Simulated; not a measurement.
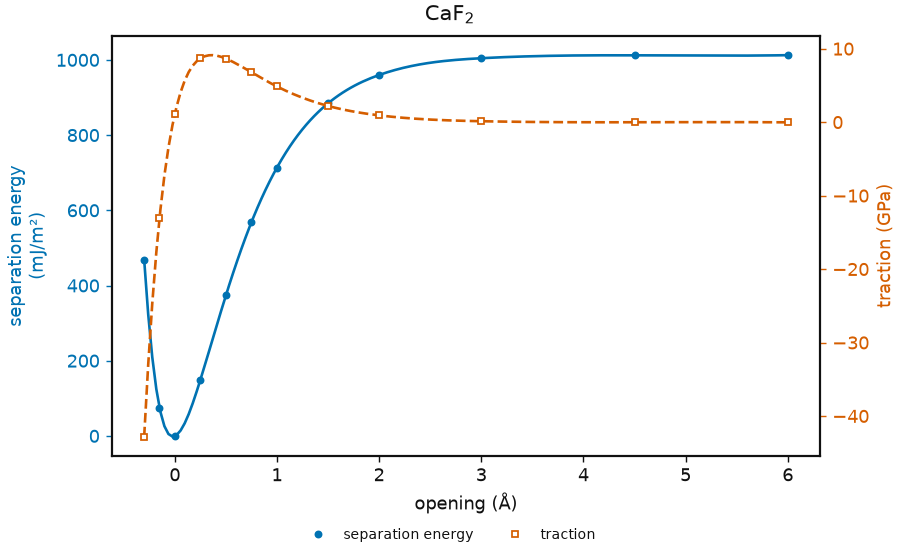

The figure shows the separation energy and traction against opening for CaF₂, space group Fm-3m (No. 225).

The given structure:
```
CELL_PARAMETERS angstrom
2.73125 -2.73125 0.00000
2.73125 0.00000 -2.73125
5.46250 5.46250 5.46250
ATOMIC_POSITIONS crystal
Ca 0.66667 0.66667 0.16668
Ca 0.00000 0.00000 0.83335
Ca 0.33333 0.33333 0.50002
F 0.66667 0.66667 0.41668
F 0.00000 0.00000 0.08335
F 0.33333 0.33333 0.75002
F 0.66667 0.66667 0.91668
F 0.00000 0.00000 0.58335
F 0.33333 0.33333 0.25002
```

Computed with an electronic-structure code: rigid opening of a crystal across a plane by lengthening cell vector c along the normal, one cut a cell, unrelaxed, by plane-wave density functional theory with PAW datasets, free energies less that of the undisturbed cell; scalar-relativistic. Level: r2SCAN, no spin polarisation.

wave cutoff 500 eV; k mesh 7×7×3; occupations Gaussian; smearing width 0.05 eV; k shift (0, 0, 0) (mesh steps); start as given; height of the cut 0 (fraction of cell vector c).

### What work of separation does the curve reach?

The energy levels off at about 1010 mJ/m², the work of separating the two rigid halves, or 507 mJ/m² for each new face on average.

### Does the undistorted structure sit at the bottom of the curve?

Yes: the energy rises on both sides of the starting structure, which is therefore a minimum along this path.

Limits of the calculation: odd k mesh can miss points on the zone edge; reference crystal is not relaxed.

Time and hardware: 12 of the runs behind this (r2SCAN single point; inputs of 9 atoms) took 3 to 7.7 s of wall time each (median 3.5 s), on 2 threads of virtual AMD Turin (Zen 5). Launch command: `dft run input.yaml --threads 2 --pin off --max-ram 5120MiB --backend cpu --events-out ev --progress --plain --runs-dir out`. The hosts were shared, and the program was a development build.
